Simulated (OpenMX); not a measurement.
## CaSe: 7 runs along one coordinate

System: CaSe (Fm-3m, 2 atoms in the cell).
Method: Kohn-Sham DFT of a periodic cell, PBE, OpenMX 2013 PBE set, no spin polarisation (OpenMX 3.8.5).

The 7 runs differ only in the geometry, by an even scaling of the cell at fixed fractional positions. The structure derives from an entry of the Crystallography Open Database.

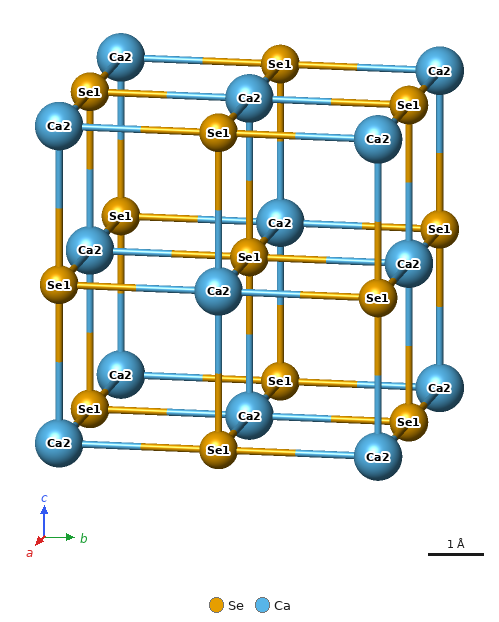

Figure 1. The structure of run 4 (ball-and-stick view of the cell 4 times as large as that of the calculation, set on its symmetry axes, seen slightly off an axis; atoms are numbered from 1 in the order of the input).

## Input of run 4
```
System.CurrrentDirectory             ./
System.Name                          CaSe
DATA.PATH                            ./DFT_DATA13
level.of.stdout                      1
level.of.fileout                     0
Species.Number                       2
<Definition.of.Atomic.Species
  Se  Se7.0-s3p2d2           Se_PBE13
  Ca  Ca9.0-s3p2d1           Ca_PBE13
Definition.of.Atomic.Species>

Atoms.Number                         2
Atoms.SpeciesAndCoordinates.Unit     FRAC
<Atoms.SpeciesAndCoordinates
    1  Se    0.5000000000    0.5000000000    0.5000000000   3.000  3.000
    2  Ca    0.0000000000    0.0000000000    0.0000000000   5.000  5.000
Atoms.SpeciesAndCoordinates>

Atoms.UnitVectors.Unit               Ang
<Atoms.UnitVectors
     0.0000000000    2.9560000000    2.9560000000
     2.9560000000    0.0000000000    2.9560000000
     2.9560000000    2.9560000000    0.0000000000
Atoms.UnitVectors>

scf.XcType                           GGA-PBE
scf.SpinPolarization                 off
scf.ElectronicTemperature            580.226
scf.energycutoff                     300.0
scf.maxIter                          100
scf.EigenvalueSolver                 band
scf.Kgrid                            9 9 9
scf.Mixing.Type                      rmm-diisk
scf.Init.Mixing.Weight               0.05
scf.Min.Mixing.Weight                0.001
scf.Max.Mixing.Weight                0.3
scf.Mixing.History                   25
scf.Mixing.StartPulay                8
scf.criterion                        1.0e-8
scf.stress.tensor                    on
MD.Type                              nomd
```

Command:
```bash
openmx CaSe.dat -nt 1 > CaSe.std
```

Run 6 has the same physical settings and fractional positions; its lattice vectors (Å) are:
```
   0.000000    2.994899    2.994899
   2.994899    0.000000    2.994899
   2.994899    2.994899    0.000000
```

## Results, with one run withheld

```csv
run,volume per atom (Å³),"free energy per atom, from the lowest run given (meV)",gap on the mesh (eV)
1,24.280,35.41,1.80
2,24.796,20.65,1.85
3,25.313,10.16,1.91
4,25.829,3.34,1.96
5,26.346,0.00,2.01
6,26.863,?,?
7,27.379,2.25,2.09
```

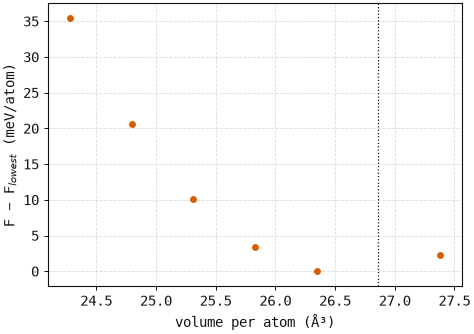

Figure 2. Free energy per atom of the runs given; the dotted line marks run 6.

Estimate the energy of run 6 from the others.

A cubic polynomial in V^(−2/3) (the Birch–Murnaghan form), fitted to the 6 runs given, misses them by at most 0.04 meV per atom. With x = V^(−2/3) − 0.11505 Å⁻², it reads F = 5.6008 + 4125.6 x + 6.9788e+05 x² + 6.2518e+05 x³ (meV per atom). At run 6 it gives −0.27 meV per atom, and the run itself gives −0.24. The fit has its minimum at 26.650 Å³ per atom, where V d²F/dV² gives 46.5 GPa: the bulk modulus at this level, since symmetry fixes the shape and the positions. The gap on the mesh goes, without turning, from 1.80 eV in run 1 to 2.09 eV in run 7; run 6 has 2.05 eV. These are gaps of this functional on this mesh, which can miss the band edges; they aren't the measured gap.

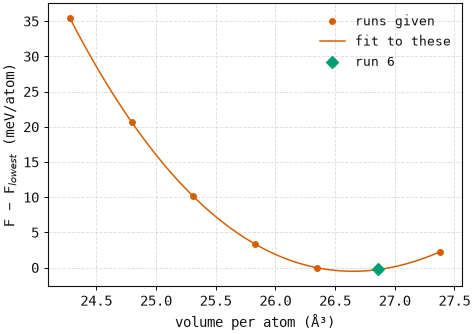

Figure 3. The fit and the withheld run.

## Some lines of the output (run 6)
```
[...]
  Cell_Volume =    362.554359356569 (Bohr^3)
        Total energy (Hartree) at MD = 1
   kloop=0
   kloop=1
   kloop=364
```

Notes: With a small basis of atomic orbitals these values can differ much from converged plane-wave results.

Timing: 7 timed runs behind this (PBE single point; inputs of 2 atoms) took 45 to 59 s of wall time each (median 53 s), on one thread of Arm Neoverse V2. The hosts were shared with other jobs.
